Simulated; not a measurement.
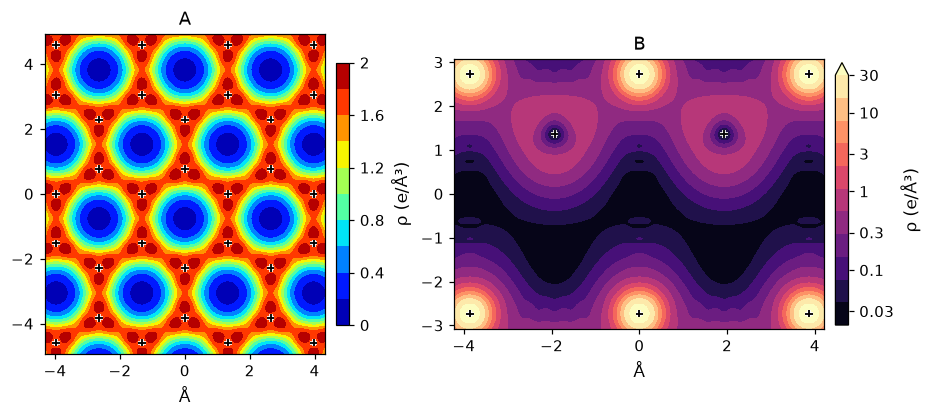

The valence pseudo-density of 2 systems, each on a plane through atoms (crosses mark nuclei in the plane).

These are results of DFT LDA, scalar-relativistic, plane waves, PAW, not measurements.

System 1: AlGaP2, the (010) plane of the conventional cell. Space group P-4m2; a cell that goes back to a database of computed crystals (as listed there, or changed since), not necessarily the ambient phase; computed pressure about −2 GPa in this cell.

```
CELL_PARAMETERS angstrom
3.86549 0.00000 0.00000
0.00000 3.86549 0.00000
0.00000 0.00000 5.45561
ATOMIC_POSITIONS crystal
Al 0.50000 0.50000 0.50000
Ga 0.00000 0.00000 0.00000
P 0.00000 0.50000 0.25039
P 0.50000 0.00000 0.74961
```

System 2: C, the (001) plane of the conventional cell. Space group Fmmm; computed pressure about −53 GPa in this cell.

Which map belongs to which system?

Answer. Panel A is system 2, C: the plane holds C. C–C (1.53 Å): ρ is about 1.6 e/Å³ halfway. Panel B is system 1, AlGaP2: the plane holds Ga and P. Ga–P (2.37 Å): the density is about 0.53 e/Å³ at the midpoint.

Timing: of two timed runs behind this (LDA single point; inputs of 2 to 4 atoms), the shorter needed 10 s of wall time and the longer 23 s, on one thread of Arm Neoverse N1. The hosts were shared with other jobs. The program was a development build.
